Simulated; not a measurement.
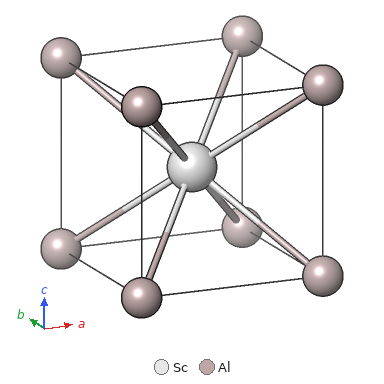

System: ScAl, space group Pm-3m (No. 221). The picture shows the cell.

Structure:
```xyz
2
Lattice="3.3703 0.0000 0.0000 0.0000 3.3703 0.0000 0.0000 0.0000 3.3703" Properties=species:S:1:pos:R:3 pbc="T T T"
Sc    1.6852    1.6852    1.6852
Al    0.0000    0.0000    0.0000
```

Method: biaxial strain in the xy plane and strain along z of a crystal, fractional coordinates fixed, by plane-wave density functional theory with PAW datasets, free energies less that of the undisturbed cell, pressure positive in compression. Level: PBEsol, no spin polarisation.

```csv
setting,value
wave cutoff,420 eV
k mesh,14×14×14
occupations,Gaussian
smearing width,0.15 eV
k shift,"(0, 0, 0) (mesh steps)"
start,as given
```

What does the calculation give for the map of the energy change and pressure over strain zz and strain xx = yy? The grid: strain zz −0.05, −0.025, 0, 0.025, 0.05 ; strain xx = yy −0.05, −0.025, 0, 0.025, 0.05.

At the origin a neighbouring grid point lies 2 meV/atom lower, so the given structure isn't at the minimum of this landscape. The energy change is least, −2 meV/atom, at strain zz of −0.025 and strain xx = yy of 0, and largest, 119 meV/atom, at strain zz of 0.05 and strain xx = yy of 0.05. Near the origin the softest direction lies along strain zz, turned by about 25° so that strain xx = yy takes the opposite sign; the curvature across the valley is 16.0 times that along it. The pressure is least, −9.78 GPa, at strain zz of 0.05 and strain xx = yy of 0.05, and largest, 13.84 GPa, at strain zz of −0.05 and strain xx = yy of −0.05.

Energy change (meV/atom); rows strain xx = yy, columns strain zz:
```csv
,-0.05,-0.025,0,0.025,0.05
-0.05,87,55,32,17,9
-0.025,30,11,2,-1,3
0,5,-2,0,8,22
0.025,6,10,22,39,62
0.05,30,43,63,88,119
```

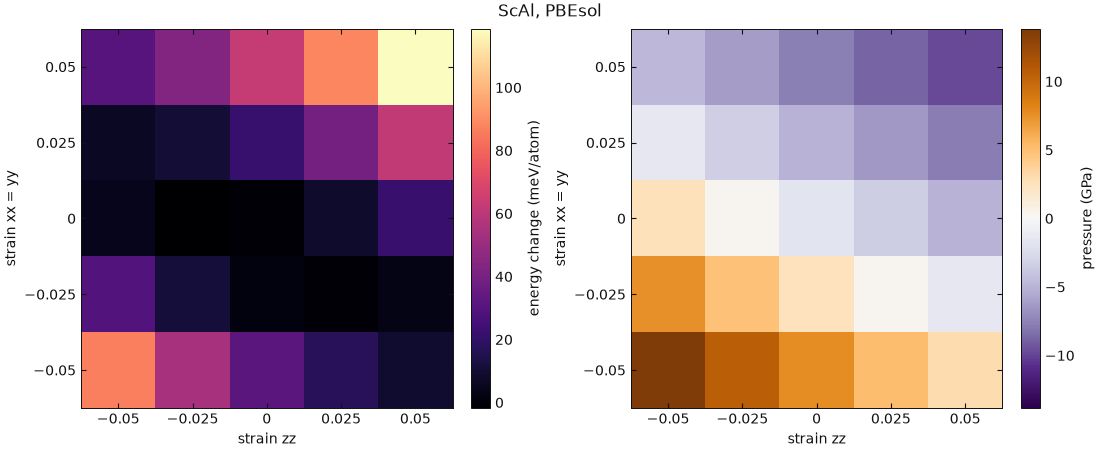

Note: reference crystal is not relaxed.

Cost: 25 of the runs behind this (PBEsol single point; inputs of 2 atoms) took 5.4 to 18 s of wall time each (median 13 s), on one thread of Intel Xeon at 2.5 GHz (Skylake/Cascade Lake). Launch command: `dft run input.yaml --threads 1 --pin off --max-ram 2560MiB --backend cpu --events-out ev --progress --plain --runs-dir out`. The hosts were shared, and the program was a development build.
